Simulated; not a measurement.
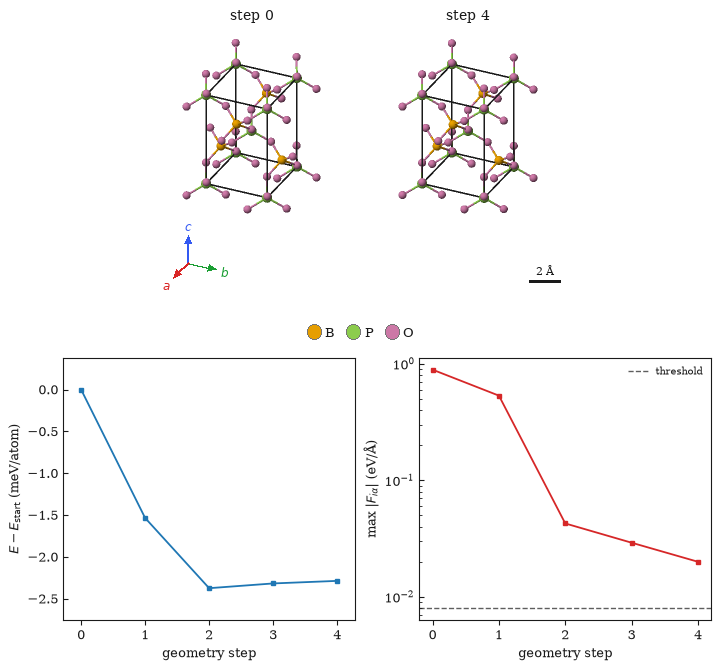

First and last geometry of a relaxation of a crystal of BPO₄ (set up in C2), with the history of the run. A ball-and-stick model of the cell of the calculation, seen from a free direction.

Case: uniaxial strain along a of +3.0 %; b, c and atoms relaxed.

Theory: DFT PBE, scalar-relativistic, plane waves, PAW.

Input
```yaml
crystal:
  lattice:
    - [4.5686015914, 0.0, 0.0]
    - [0.0, 4.4022690092, 0.0]
    - [0.0, 0.0, 6.6574110312]
  atoms:
    - { symbol: B, position: [0.5, 0.0, 0.2497370083] }
    - { symbol: B, position: [0.0, 0.5, 0.7497370083] }
    - { symbol: P, position: [0.0, 0.0, 0.0004181515] }
    - { symbol: P, position: [0.5, 0.5, 0.5004181515] }
    - { symbol: O, position: [0.2586616316, 0.1298657705, 0.1268916475] }
    - { symbol: O, position: [0.62963076, 0.2412029051, 0.3730307726] }
    - { symbol: O, position: [0.7413383684, 0.8701342295, 0.1268916475] }
    - { symbol: O, position: [0.37036924, 0.7587970949, 0.3730307726] }
    - { symbol: O, position: [0.7586616316, 0.6298657705, 0.6268916475] }
    - { symbol: O, position: [0.12963076, 0.7412029051, 0.8730307726] }
    - { symbol: O, position: [0.2413383684, 0.3701342295, 0.6268916475] }
    - { symbol: O, position: [0.87036924, 0.2587970949, 0.8730307726] }
basis:
  ecutwfc: 420
kpoints:
  mp_grid: { grid: [6, 6, 4] }
hamiltonian:
  xc: pbe
scf:
  occupations: { method: gaussian, width: 0.02 }
output:
  forces: true
  stress: true
  eigenvalues: true
relax:
  adjacent_minimum: "off"
  f_tol: 0.008
  max_steps: 40
  cell: { stress_tol: 0.015, fix: [a, angles] }
```

Command:
```bash
dft run input.yaml --threads 1 --pin off --max-ram 2560MiB --backend cpu --events-out ev --progress --plain --runs-dir out
```

Did the run converge, and what did it change?

Answer. The run was cut off at its time limit before it had confirmed the relaxation, so the last structure need not be the relaxed one. The largest moves relative to the cell, 0.027 Å, are those of O6, O8, O10 and O12. O12 goes along +a. Largest moves by element: O 0.027 Å, P 0.006 Å, B 0.004 Å. Cell: a unchanged at 4.569 Å, b 4.402 → 4.473 Å (+1.6 %), c 6.657 → 6.636 Å (−0.3 %). Volume +1.3 %. Near-neighbour distances that change, for instance: P3–O5 1.560 → 1.547 Å, B1–O5 1.487 → 1.480 Å, P3–O10 1.539 → 1.545 Å. Bond angles that change, for instance: B2–O12–P3 133.5° → 135.9°. The space group stays C2 (No. 5). After 4 geometry steps the energy has fallen by 2.3 meV per atom. The largest force component goes from 0.89 to 0.02 eV/Å. The pressure goes from −1.33 to −1.05 GPa. The run took 2.2 min on 1 thread of Intel(R) Xeon(R) Platinum 8488C (Sapphire Rapids), on a shared host, peak memory 0.58 GiB.

```csv
step,"E − E(0), meV/atom","largest force component, eV/Å","pressure, GPa","volume, Å³/atom"
0,0.00,0.8890,-1.33,11.158
1,-1.54,0.5321,-1.53,11.206
2,-2.37,0.0426,-1.24,11.267
3,-2.32,0.0291,-1.36,11.291
4,-2.29,0.0200,-1.05,11.301
```
